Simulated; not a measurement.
TiSe2: coordinates from a relaxation with the program, DFT PBE+D3(BJ), scalar-relativistic, plane waves, PAW.

```cif
data_structure
_symmetry_space_group_name_H-M 'P 1'
_symmetry_Int_Tables_number 1
_cell_length_a 6.0374
_cell_length_b 3.4811
_cell_length_c 5.8573
_cell_angle_alpha 90.000
_cell_angle_beta 90.044
_cell_angle_gamma 90.000
_cell_volume 123.10
loop_
_atom_site_label
_atom_site_type_symbol
_atom_site_fract_x
_atom_site_fract_y
_atom_site_fract_z
_atom_site_occupancy
Ti1 Ti 0.00000 0.00000 0.00000 1
Se1 Se 0.16670 0.50000 0.73504 1
Se2 Se 0.33330 0.00000 0.26496 1
Ti2 Ti 0.50000 0.50000 0.00000 1
Se3 Se 0.66670 0.00000 0.73504 1
Se4 Se 0.83330 0.50000 0.26496 1
```

Describe how the polyhedra about Ti are linked (bonds: Se–Ti below 2.9 Å).

Ti: TiSe6 octahedron, sharing edges with six neighbours.

They form layers of edge-sharing octahedra parallel to (001).

Centre to centre across a shared edge: 3.48 Å.

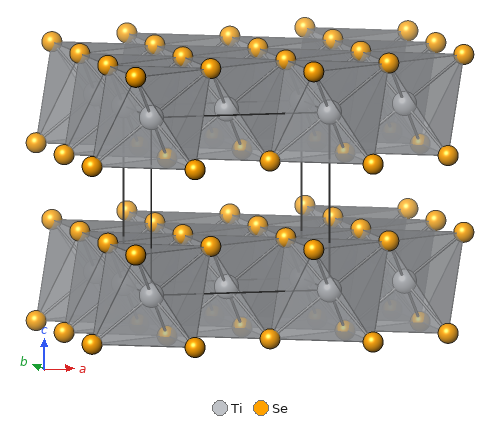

Polyhedra are drawn about Ti (bonds: Se–Ti below 2.9 Å); other atoms are plain spheres.

Time and hardware: the PBE+D3(BJ) cell relaxation behind this (6 atoms in its input) took 3 min (wall time) on one thread of Arm Neoverse V2, with a peak memory of 0.84 GiB. The host was shared with other jobs. The program was a development build.
